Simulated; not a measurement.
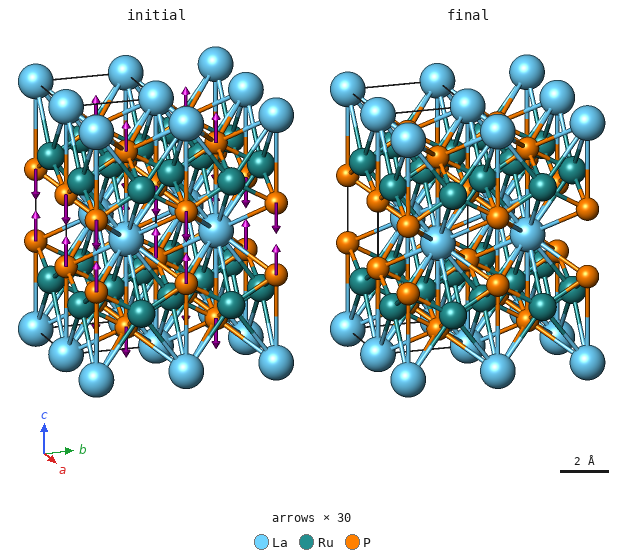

The structure of solid LaP2Ru2 (set up in I4/mmm) before (left) and after (right) a relaxation, at one scale. The purple arrows give the displacements (the part carried along by the change of the cell is left out), 30 times their true length.

Style: ball-and-stick. Shown: the conventional cell (2 times the calculation's cell), repeated 2 × 2 × 1 with one cell outlined, from a free direction. Lengths and directions refer to the drawn axes.

The run lets cell and atoms move.

Theory: Kohn-Sham DFT of a periodic cell, PBEsol, built-in PAW.

The input:
```yaml
crystal:
  lattice:
    - [-2.0127148974, 2.0127148974, 5.4756243684]
    - [2.0127148974, -2.0127148974, 5.4756243684]
    - [2.0127148974, 2.0127148974, -5.4756243684]
  atoms:
    - { symbol: La, position: [0.0, 0.0, 0.0] }
    - { symbol: Ru, position: [0.25, 0.75, 0.5] }
    - { symbol: Ru, position: [0.75, 0.25, 0.5] }
    - { symbol: P, position: [0.35491024, 0.35491024, 0.0] }
    - { symbol: P, position: [0.64508976, 0.64508976, 0.0] }
hamiltonian:
  xc: pbesol
  pseudopotentials: { kind: paw }
kpoints:
  mp_grid: { grid: [9, 9, 9] }
scf:
  occupations: { method: fermi_dirac, width: 0.05 }
output:
  forces: true
  stress: true
  eigenvalues: true
  write_density: true
  write_potential: true
  elf: true
  volumetric_format: npy
relax:
  f_tol: 0.01
  max_steps: 40
  cell: { stress_tol: 0.05 }
```

Run as
```bash
dft run input.yaml --threads 2 --pin off --max-ram 5632MiB --backend cpu --events-out ev --progress --plain --runs-dir out
```

Summarise the run.

The largest moves relative to the cell, 0.046 Å, are those of P atoms. Ru and La stay in place. The volume changes by −3.8 %, with a = b 4.025 → 4.013 Å (−0.3 %), c 10.951 → 10.598 Å (−3.2 %). Some distances before and after: La–P 3.887 → 3.807 Å, La–Ru 3.398 → 3.324 Å, La–P 3.260 → 3.206 Å, Ru–Ru 2.846 → 2.838 Å. The space group stays I4/mmm (No. 139). After 5 accepted moves (6 points after the start) the energy has fallen by 8.7 meV per atom. Largest force component: 0.15 eV/Å at the start, 0.00012 eV/Å at the end. The pressure goes from −3.38 to 0.00 GPa. The SCF was repeated once at an unchanged geometry on a basis and grid sized afresh for the cell, which shifted the energy by 0.1 meV per atom at most. The run took 19 s on 2 threads of AMD EPYC 9R45 96-Core Processor (Zen 5) (shared host), peak memory 0.63 GiB.
